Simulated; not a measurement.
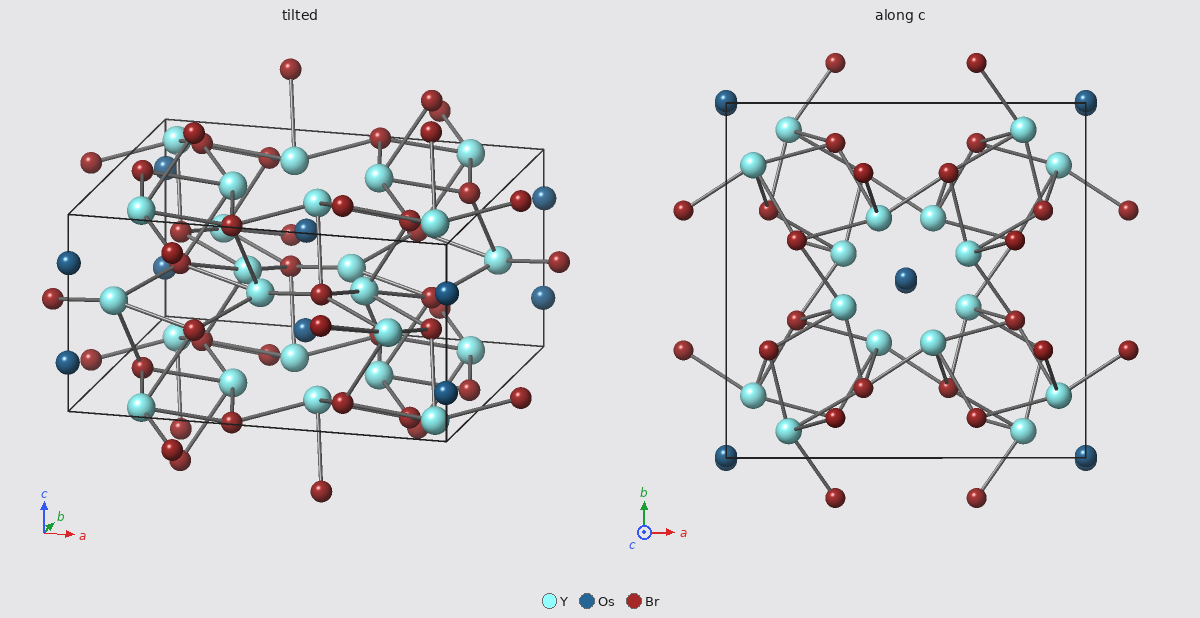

The structure above is drawn in ball-and-stick style and viewed slightly off an axis and along the c axis. The frame is the conventional unit cell; atoms at its boundary are shown with their periodic copies. A few atoms beyond the faces are included.

Y$_{4}$OsBr$_{4}$, space group C2/c (No. 15), a = 12.655 Å, b = 12.488 Å, c = 6.595 Å, α = 90.00°, β = 90.78°, γ = 90.00°. The structure was taken from a structure listed in the Materials Project. Earlier steps of the study may have refined or changed the cell and positions. The program was used for an electronic-structure calculation on it.

This one geometry was computed with an electronic-structure code (DFT, plane waves, PAW) at five levels of theory: PBE with spin-orbit coupling, HSE06, PBE, r2SCAN and PBE0. It was relaxed beforehand with r2SCAN.

How does the band gap change with the level of theory?

Answer. PBE with spin-orbit coupling: a gap of 0.59 eV, indirect; PBE: a gap of 0.70 eV, indirect; r2SCAN: a gap of 0.93 eV, indirect; HSE06: a gap of 1.33 eV, indirect; PBE0: a gap of 2.03 eV, indirect.

Collect the results in a table.

Answer.
| level | cutoff (eV) | k-mesh of the run's cell | gap (eV) | pressure (GPa) |
| --- | --- | --- | --- | --- |
| PBE with spin-orbit coupling | 420 | 4×4×4 | 0.59 | 0.6 |
| HSE06 | 420 | 2×2×2 | 1.33 | -0.2 |
| PBE | 420 | 4×4×4 | 0.70 | 0.6 |
| r2SCAN | 500 | 4×4×4 | 0.93 | 0.0 |
| PBE0 | 420 | 2×2×2 | 2.03 | -0.2 |

Gaps are taken on the k-mesh, the band path or extra points of each run.

Run times: 5 timed runs behind this (inputs of 18 atoms) needed 11 s to 2.1 min of wall time each (median 27 s), on one NVIDIA H100 GPU, with 4 threads of AMD EPYC 7R13 (Zen 3). For example: r2SCAN single point, 11 s; PBE band structure, 23 s; HSE06 single point, 99 s; PBE0 single point, 2.1 min. This isn't a like-for-like benchmark. The hosts were shared, so the times are rough. The program was a development build.
